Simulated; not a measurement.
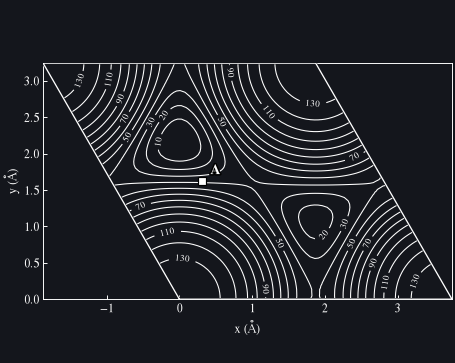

A bilayer of two SnSeS sheets (1T type), the upper one turned by 180 degrees about the normal (6 atoms in the cell). 
- The upper layer of a bilayer is slid over the lower one; relaxed at each slide: the heights of all atoms; the origin of the map has Se4 above S3.
- Places are given modulo a cell vector. The map is drawn in real space over the plane of the slide.
- The grid has 6 × 6 points; 10 points were computed and 26 follow by symmetry.
- All energies are given in mJ/m² relative to the lowest grid point.
- Computed with an electronic-structure code, DFT PBE+D3(BJ), scalar-relativistic, plane waves, PAW. Settings: cutoff 420 eV, k-mesh 9×9×1, gaussian smearing 0.05 eV, no spin polarisation.

In the figure: contour lines labelled in mJ/m², the outline of one cell of the plane, the point A. Between grid points the surface is interpolated.

Which way does the force act at A, and how strong is it?

A, at (2/6, 3/6) of the cell vectors, is not a stationary point. The computed force is 0.08 eV/Å in the plane, pointing up in the picture (components 0.001 and 0.080 eV/Å, for the cell of 12.15 Å², or 105 mJ/m² for each Å).

Time and hardware: the run behind this (6 atoms in its input) took 13 min on 4 threads of Arm Neoverse N1. The command was `dft run input.yaml --threads 4 --pin off --max-ram 12288MiB --backend cpu --events-out ev --progress --plain --runs-dir out`. The host was shared, so the time is rough. The program was a development build.
